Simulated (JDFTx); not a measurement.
Geometry relaxation, with input and output: CO2 (part 4 of 4)

CO2 (I-42d, 6 atoms in the cell); Kohn-Sham DFT of a periodic cell, LDA, PseudoDojo-SR-LDA-0.4.1-standard, no spin polarisation (JDFTx 1.7.0 (patched build)); cutoff 1142.88 eV, 7×7×7 k-mesh, fermi-dirac of 0.05 eV. The structure derives from a Materials Project entry.

Geometry of the input (Å; fractional positions):
```
-1.9747  1.9747  3.0141
1.9747  -1.9747  3.0141
1.9747  1.9747  -3.0141
O  0.8750  0.9598  0.5848
O  0.3750  0.2902  0.4152
O  0.0402  0.6250  0.9152
O  0.7098  0.1250  0.0848
C  0.0000  0.0000  0.0000
C  0.7500  0.2500  0.5000
```

### Log, continued
```
# Energy components:
   Eewald =      -56.4370317510175212
       EH =       20.3463050382399544
     Eloc =      -62.6176405382158947
      Enl =      -11.5365640082576171
      Exc =      -20.8214973911624526
 Exc_core =        2.4411790464763503
       KE =       53.0708539193298492
-------------------------------------
     Etot =      -75.5543956846073144
       TS =        0.0000000000000159
-------------------------------------
        F =      -75.5543956846073286

LatticeMinimize: Iter:  13  F: -75.554395684607329  |grad|_K:  2.577e-04  alpha:  1.000e+00  linmin:  1.407e-01

#--- Lowdin population analysis ---
# oxidation-state O -0.296 -0.296 -0.296 -0.296
# oxidation-state C +0.760 +0.760

-------- Electronic minimization -----------
Will mix electronic density at each iteration.
	FillingsUpdate:  mu: +0.251493183  nElectrons: 32.000000
	FillingsUpdate:  mu: +0.251418003  nElectrons: 32.000000
SCF: Cycle:  0   F: -75.554395378484102   dF: -1.458e-06   |Residual|: 2.873e-04   |deigs|: 3.397e-07
	FillingsUpdate:  mu: +0.251431202  nElectrons: 32.000000
SCF: Cycle:  1   F: -75.554395449939747   dF: -7.146e-08   |Residual|: 1.332e-04   |deigs|: 5.782e-06
	FillingsUpdate:  mu: +0.251438918  nElectrons: 32.000000
[... 2 further cycles ...]
SCF: Cycle:  4   F: -75.554395463321001   dF: -8.945e-10   |Residual|: 5.272e-06   |deigs|: 2.152e-07
	FillingsUpdate:  mu: +0.251439049  nElectrons: 32.000000
SCF: Cycle:  5   F: -75.554395463678148   dF: -3.571e-10   |Residual|: 2.425e-06   |deigs|: 1.759e-07
SCF: Converged (|Delta E|<1.000000e-09 for 2 iters).

Setting wave functions to eigenvectors of Hamiltonian
LatticeMinimize: 	Wolfe criterion not satisfied: alpha: 1  (E-E0)/|gdotd0|: 0.453919  gdotd/gdotd0: -1.90924 (taking cubic step)

-------- Electronic minimization -----------
Will mix electronic density at each iteration.
	FillingsUpdate:  mu: +0.251439049  nElectrons: 32.000000
	FillingsUpdate:  mu: +0.251477655  nElectrons: 32.000000
SCF: Cycle:  0   F: -75.554395733417266   dF: -6.238e-07   |Residual|: 1.884e-04   |deigs|: 1.647e-07
	FillingsUpdate:  mu: +0.251471512  nElectrons: 32.000000
SCF: Cycle:  1   F: -75.554395762826928   dF: -2.941e-08   |Residual|: 8.804e-05   |deigs|: 3.836e-06
	FillingsUpdate:  mu: +0.251468498  nElectrons: 32.000000
SCF: Cycle:  2   F: -75.554395766627664   dF: -3.801e-09   |Residual|: 2.162e-05   |deigs|: 3.396e-06
	FillingsUpdate:  mu: +0.251468940  nElectrons: 32.000000
SCF: Cycle:  3   F: -75.554395767580061   dF: -9.524e-10   |Residual|: 6.163e-06   |deigs|: 6.557e-07
	FillingsUpdate:  mu: +0.251469166  nElectrons: 32.000000
SCF: Cycle:  4   F: -75.554395767889574   dF: -3.095e-10   |Residual|: 3.447e-06   |deigs|: 1.323e-07
SCF: Converged (|Delta E|<1.000000e-09 for 2 iters).

Setting wave functions to eigenvectors of Hamiltonian
# Lattice vectors:
R =
[      -3.6568       3.6568       3.6568  ]
[       3.6568      -3.6568       3.6568  ]
[      5.57307      5.57307     -5.57307  ]
unit cell volume = 298.096

# Strain tensor in Cartesian coordinates:
[   -0.0200699            0            0  ]
[            0   -0.0200699            0  ]
[            0            0   -0.0215374  ]

# Stress tensor in Cartesian coordinates [Eh/a0^3]:
[  6.67013e-07            0            0  ]
[            0  6.67013e-07            0  ]
[            0            0  2.83092e-06  ]

# Ionic positions in lattice coordinates:
ion O   0.875000000000000   0.955705023759251   0.580705023759251 1
ion O   0.375000000000000   0.294294976240749   0.419294976240749 1
ion O   0.044294976240749   0.625000000000000   0.919294976240749 1
ion O   0.705705023759251   0.125000000000000   0.080705023759251 1
ion C   0.000000000000000   0.000000000000000  -0.000000000000000 1
ion C   0.750000000000000   0.250000000000000   0.500000000000000 1

# Forces in Cartesian coordinates:
force O  -0.000016790489248   0.000000000000000   0.000000000000000 1
force O   0.000016790489248   0.000000000000000   0.000000000000000 1
force O  -0.000000000000000   0.000016790489248  -0.000000000000000 1
force O  -0.000000000000000  -0.000016790489248  -0.000000000000000 1
force C  -0.000000000000000  -0.000000000000000  -0.000000000000000 1
force C  -0.000000000000000   0.000000000000000  -0.000000000000000 1

# Energy components:
   Eewald =      -56.4410786132256206
       EH =       20.3424849091417101
     Eloc =      -62.6089264299987960
      Enl =      -11.5356416119887761
      Exc =      -20.8210276260730041
 Exc_core =        2.4411790459295939
       KE =       53.0686145583253150
-------------------------------------
     Etot =      -75.5543957678895595
       TS =        0.0000000000000159
-------------------------------------
        F =      -75.5543957678895737

LatticeMinimize: Iter:  14  F: -75.554395767889574  |grad|_K:  1.347e-04  alpha:  3.441e-01  linmin: -1.082e-02
LatticeMinimize: Converged (|Delta F|<1.000000e-06 for 2 iters).

#--- Lowdin population analysis ---
# oxidation-state O -0.296 -0.296 -0.296 -0.296
# oxidation-state C +0.760 +0.760

Dumping 'run.eigStats' ...
	eMin: -0.689177 at state 0 ( [ +0.000000 +0.000000 +0.000000 ] spin 0 )
	HOMO: +0.202563 at state 12 ( [ +0.000000 +0.428571 +0.000000 ] spin 0 )
	mu  : +0.251469
	LUMO: +0.482940 at state 0 ( [ +0.000000 +0.000000 +0.000000 ] spin 0 )
	eMax: +0.748728 at state 7 ( [ +0.000000 +0.142857 +0.428571 ] spin 0 )
	HOMO-LUMO gap: +0.280377
	Optical gap  : +0.296035 at state 0 ( [ +0.000000 +0.000000 +0.000000 ] spin 0 )
Done!
```

### Trajectory as extended XYZ (Å, eV, eV/Å), 15 frames, from step=0 to step=14
```
6
Lattice="-1.9747 1.9747 3.0141 1.9747 -1.9747 3.0141 1.9747 1.9747 -3.0141" Properties=species:S:1:pos:R:3:forces:R:3 step=0 energy=-2055.83047
O     1.3223    0.9874    3.7676    0.5068   0.0000   0.0000
O     0.6525    0.9874    0.7535   -0.5068   0.0000   0.0000
O     2.9621    0.6525   -0.7535    0.0000  -0.5068   0.0000
O    -0.9874    1.3223    2.2605    0.0000   0.5068   0.0000
C     0.0000    0.0000    0.0000    0.0000   0.0000   0.0000
C     0.0000    1.9747    1.5070    0.0000   0.0000   0.0000
6
Lattice="-1.9687 1.9687 3.0042 1.9687 -1.9687 3.0042 1.9687 1.9687 -3.0042" Properties=species:S:1:pos:R:3:forces:R:3 step=1 energy=-2055.87112
O     1.3234    0.9843    3.7553    0.2613   0.0000   0.0000
O     0.6453    0.9843    0.7511   -0.2613   0.0000   0.0000
O     2.9530    0.6453   -0.7511    0.0000  -0.2613   0.0000
O    -0.9843    1.3234    2.2532    0.0000   0.2613   0.0000
C     0.0000    0.0000    0.0000    0.0000   0.0000   0.0000
C     0.0000    1.9687    1.5021    0.0000   0.0000   0.0000
6
Lattice="-1.9573 1.9573 2.9831 1.9573 -1.9573 2.9831 1.9573 1.9573 -2.9831" Properties=species:S:1:pos:R:3:forces:R:3 step=2 energy=-2055.91209
O     1.3209    0.9787    3.7289   -0.1218   0.0000   0.0000
O     0.6364    0.9787    0.7458    0.1218   0.0000   0.0000
O     2.9360    0.6364   -0.7458    0.0000   0.1218   0.0000
O    -0.9787    1.3209    2.2373    0.0000  -0.1218   0.0000
C     0.0000    0.0000    0.0000    0.0000   0.0000   0.0000
C     0.0000    1.9573    1.4915    0.0000   0.0000   0.0000
6
Lattice="-1.9513 1.9513 2.9695 1.9513 -1.9513 2.9695 1.9513 1.9513 -2.9695" Properties=species:S:1:pos:R:3:forces:R:3 step=3 energy=-2055.92318
O     1.3148    0.9757    3.7118   -0.2276   0.0000   0.0000
O     0.6365    0.9757    0.7424    0.2276   0.0000   0.0000
O     2.9270    0.6365   -0.7424    0.0000   0.2276   0.0000
O    -0.9757    1.3148    2.2271    0.0000  -0.2276   0.0000
C     0.0000    0.0000    0.0000    0.0000   0.0000   0.0000
C     0.0000    1.9513    1.4847    0.0000   0.0000   0.0000
6
Lattice="-1.9430 1.9430 2.9495 1.9430 -1.9430 2.9495 1.9430 1.9430 -2.9495" Properties=species:S:1:pos:R:3:forces:R:3 step=4 energy=-2055.93088
O     1.3032    0.9715    3.6869   -0.3054   0.0000   0.0000
O     0.6398    0.9715    0.7374    0.3054   0.0000   0.0000
O     2.9144    0.6398   -0.7374    0.0000   0.3054   0.0000
O    -0.9715    1.3032    2.2121    0.0000  -0.3054   0.0000
C     0.0000    0.0000    0.0000    0.0000   0.0000   0.0000
C     0.0000    1.9430    1.4747    0.0000   0.0000   0.0000
6
Lattice="-1.9380 1.9380 2.9371 1.9380 -1.9380 2.9371 1.9380 1.9380 -2.9371" Properties=species:S:1:pos:R:3:forces:R:3 step=5 energy=-2055.93283
O     1.2938    0.9690    3.6714   -0.2911   0.0000   0.0000
O     0.6442    0.9690    0.7343    0.2911   0.0000   0.0000
O     2.9070    0.6442   -0.7343    0.0000   0.2911   0.0000
O    -0.9690    1.2938    2.2029    0.0000  -0.2911   0.0000
C     0.0000    0.0000    0.0000    0.0000   0.0000   0.0000
C     0.0000    1.9380    1.4686    0.0000   0.0000   0.0000
6
Lattice="-1.9343 1.9343 2.9281 1.9343 -1.9343 2.9281 1.9343 1.9343 -2.9281" Properties=species:S:1:pos:R:3:forces:R:3 step=6 energy=-2055.93659
O     1.2802    0.9672    3.6601   -0.1094   0.0000   0.0000
O     0.6541    0.9672    0.7320    0.1094   0.0000   0.0000
O     2.9015    0.6541   -0.7320    0.0000   0.1094   0.0000
O    -0.9672    1.2802    2.1960    0.0000  -0.1094   0.0000
C     0.0000    0.0000    0.0000    0.0000   0.0000   0.0000
C     0.0000    1.9343    1.4640    0.0000   0.0000   0.0000
6
Lattice="-1.9356 1.9356 2.9331 1.9356 -1.9356 2.9331 1.9356 1.9356 -2.9331" Properties=species:S:1:pos:R:3:forces:R:3 step=7 energy=-2055.93769
O     1.2739    0.9678    3.6663    0.1164   0.0000   0.0000
O     0.6617    0.9678    0.7333   -0.1164   0.0000   0.0000
O     2.9033    0.6617   -0.7333    0.0000  -0.1164   0.0000
O    -0.9678    1.2739    2.1998    0.0000   0.1164   0.0000
C     0.0000    0.0000    0.0000    0.0000   0.0000   0.0000
C     0.0000    1.9356    1.4665    0.0000   0.0000   0.0000
6
Lattice="-1.9366 1.9366 2.9363 1.9366 -1.9366 2.9363 1.9366 1.9366 -2.9363" Properties=species:S:1:pos:R:3:forces:R:3 step=8 energy=-2055.93899
O     1.2779    0.9683    3.6703    0.0621   0.0000   0.0000
O     0.6587    0.9683    0.7341   -0.0621   0.0000   0.0000
O     2.9049    0.6587   -0.7341    0.0000  -0.0621   0.0000
O    -0.9683    1.2779    2.2022    0.0000   0.0621   0.0000
C     0.0000    0.0000    0.0000    0.0000   0.0000   0.0000
C     0.0000    1.9366    1.4681    0.0000   0.0000   0.0000
6
Lattice="-1.9377 1.9377 2.9418 1.9377 -1.9377 2.9418 1.9377 1.9377 -2.9418" Properties=species:S:1:pos:R:3:forces:R:3 step=9 energy=-2055.93970
O     1.2825    0.9689    3.6772    0.0032   0.0000   0.0000
O     0.6553    0.9689    0.7354   -0.0032   0.0000   0.0000
O     2.9066    0.6553   -0.7354    0.0000  -0.0032   0.0000
O    -0.9689    1.2825    2.2063    0.0000   0.0032   0.0000
C     0.0000    0.0000    0.0000    0.0000   0.0000   0.0000
C     0.0000    1.9377    1.4709    0.0000   0.0000   0.0000
6
Lattice="-1.9374 1.9374 2.9434 1.9374 -1.9374 2.9434 1.9374 1.9374 -2.9434" Properties=species:S:1:pos:R:3:forces:R:3 step=10 energy=-2055.93976
O     1.2824    0.9687    3.6792   -0.0023   0.0000   0.0000
O     0.6550    0.9687    0.7358    0.0023   0.0000   0.0000
O     2.9061    0.6550   -0.7358    0.0000   0.0023   0.0000
O    -0.9687    1.2824    2.2075    0.0000  -0.0023   0.0000
C     0.0000    0.0000    0.0000    0.0000   0.0000   0.0000
C     0.0000    1.9374    1.4717    0.0000   0.0000   0.0000
6
Lattice="-1.9368 1.9368 2.9452 1.9368 -1.9368 2.9452 1.9368 1.9368 -2.9452" Properties=species:S:1:pos:R:3:forces:R:3 step=11 energy=-2055.93981
O     1.2819    0.9684    3.6814   -0.0051   0.0000   0.0000
O     0.6549    0.9684    0.7363    0.0051   0.0000   0.0000
O     2.9052    0.6549   -0.7363    0.0000   0.0051   0.0000
O    -0.9684    1.2819    2.2089    0.0000  -0.0051   0.0000
C     0.0000    0.0000    0.0000    0.0000   0.0000   0.0000
C     0.0000    1.9368    1.4726    0.0000   0.0000   0.0000
6
Lattice="-1.9359 1.9359 2.9476 1.9359 -1.9359 2.9476 1.9359 1.9359 -2.9476" Properties=species:S:1:pos:R:3:forces:R:3 step=12 energy=-2055.93984
O     1.2810    0.9679    3.6845   -0.0069   0.0000   0.0000
O     0.6548    0.9679    0.7369    0.0069   0.0000   0.0000
O     2.9038    0.6548   -0.7369    0.0000   0.0069   0.0000
O    -0.9679    1.2810    2.2107    0.0000  -0.0069   0.0000
C     0.0000    0.0000    0.0000    0.0000   0.0000   0.0000
C     0.0000    1.9359    1.4738    0.0000   0.0000   0.0000
6
Lattice="-1.9351 1.9351 2.9491 1.9351 -1.9351 2.9491 1.9351 1.9351 -2.9491" Properties=species:S:1:pos:R:3:forces:R:3 step=13 energy=-2055.93984
O     1.2800    0.9675    3.6864   -0.0060   0.0000   0.0000
O     0.6550    0.9675    0.7373    0.0060   0.0000   0.0000
O     2.9026    0.6550   -0.7373    0.0000   0.0060   0.0000
O    -0.9675    1.2800    2.2118    0.0000  -0.0060   0.0000
C     0.0000    0.0000    0.0000    0.0000   0.0000   0.0000
C     0.0000    1.9351    1.4746    0.0000   0.0000   0.0000
6
Lattice="-1.9351 1.9351 2.9491 1.9351 -1.9351 2.9491 1.9351 1.9351 -2.9491" Properties=species:S:1:pos:R:3:forces:R:3 step=14 energy=-2055.93985
O     1.2799    0.9675    3.6864   -0.0009   0.0000   0.0000
O     0.6552    0.9675    0.7373    0.0009   0.0000   0.0000
O     2.9026    0.6552   -0.7373    0.0000   0.0009   0.0000
O    -0.9675    1.2799    2.2119    0.0000  -0.0009   0.0000
C     0.0000    0.0000    0.0000    0.0000   0.0000   0.0000
C     0.0000    1.9351    1.4746    0.0000   0.0000   0.0000
```

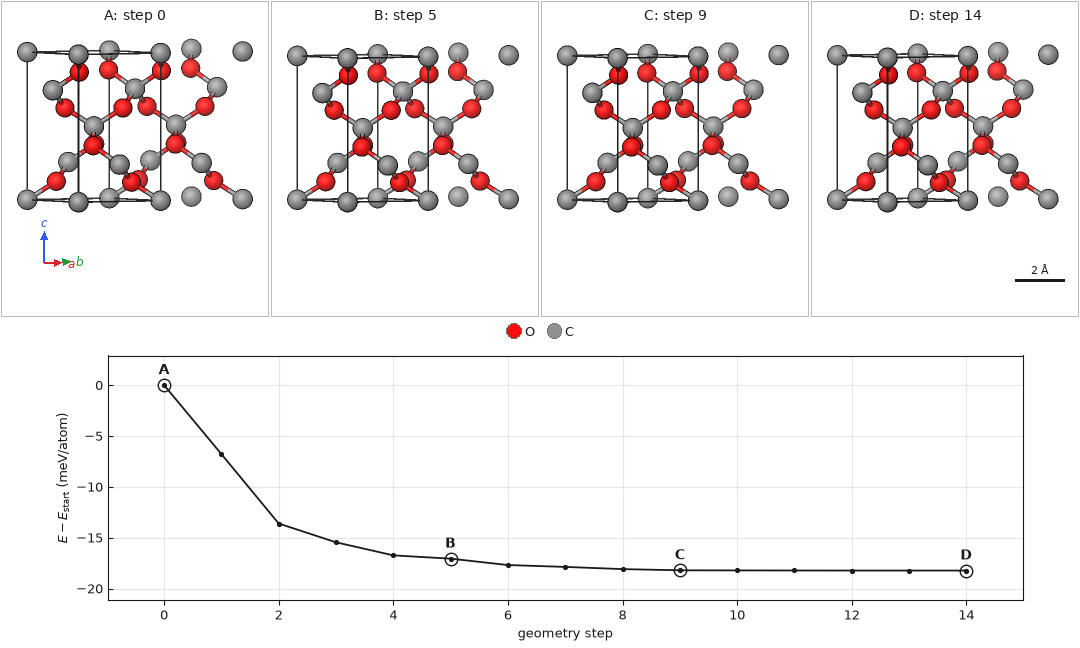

Frames of the relaxation (ball-and-stick view of the cell 2 times as large as that of the calculation, set on its symmetry axes, repeated 1 × 2 × 1, seen at an oblique angle) above the curves, on which the letters mark them (steps are counted from 0).

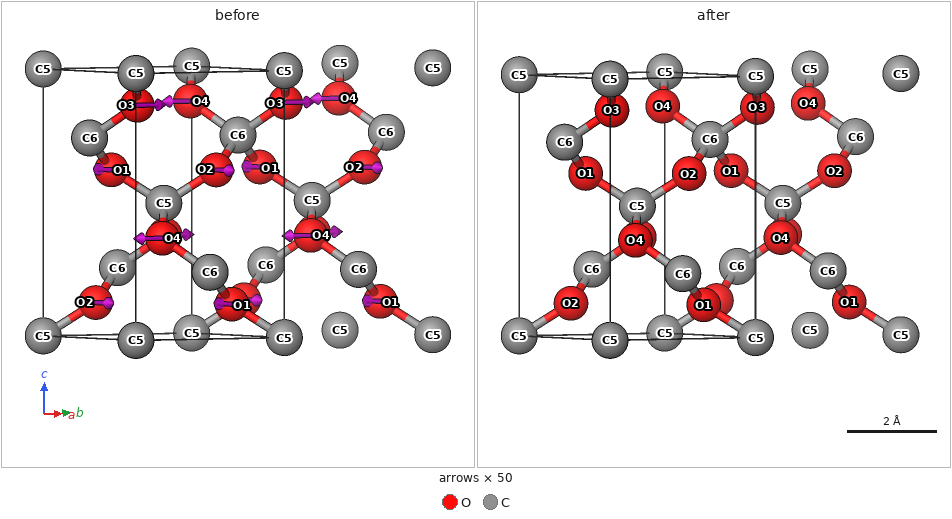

Before (left) and after (right) the relaxation, at one scale (ball-and-stick view of the cell 2 times as large as that of the calculation, set on its symmetry axes, repeated 1 × 2 × 1, seen at an oblique angle). The pink arrows give the displacements (without the part carried along by the change of the cell), magnified 50 times. The largest moves relative to the cell, 0.016 Å, are those of O1, O2, O3 and O4. C stays in place. Cell: a = b 3.949 → 3.870 Å (−2.0 %), c 6.028 → 5.898 Å (−2.2 %). Volume −6.0 %. Among the contacts that change: O1–C5 1.403 → 1.382 Å. The space group stays I-42d (No. 122). Over 14 geometry steps the energy falls by 18.2 meV per atom. The largest force component goes from 0.51 to 0.00086 eV/Å. (Atoms are counted from 1 in the order of the input.)

### Results in brief

| quantity | value |
| --- | --- |
| outcome | converged |
| space group (tolerance 0.01 Å) | I-42d (122) |
| electrons treated | 32 |
| free energy | −2055.9398 eV |
| gap on the k-point mesh | 7.63 eV |
| pressure | −0.04 GPa |
| final volume | 44.17 Å³ |
| largest force (length of the vector) at the end | 0.001 eV/Å |
| final cell | a = 4.023 Å, b = 4.023 Å, c = 4.023 Å, α = 122.50°, β = 122.50°, γ = 85.72° |
| hardware | 2 threads of Arm Neoverse V1, 24 GiB of memory available, shared host |
| wall time | 25 min (CPU time 47 min) |
| peak memory | 0.3 GiB |
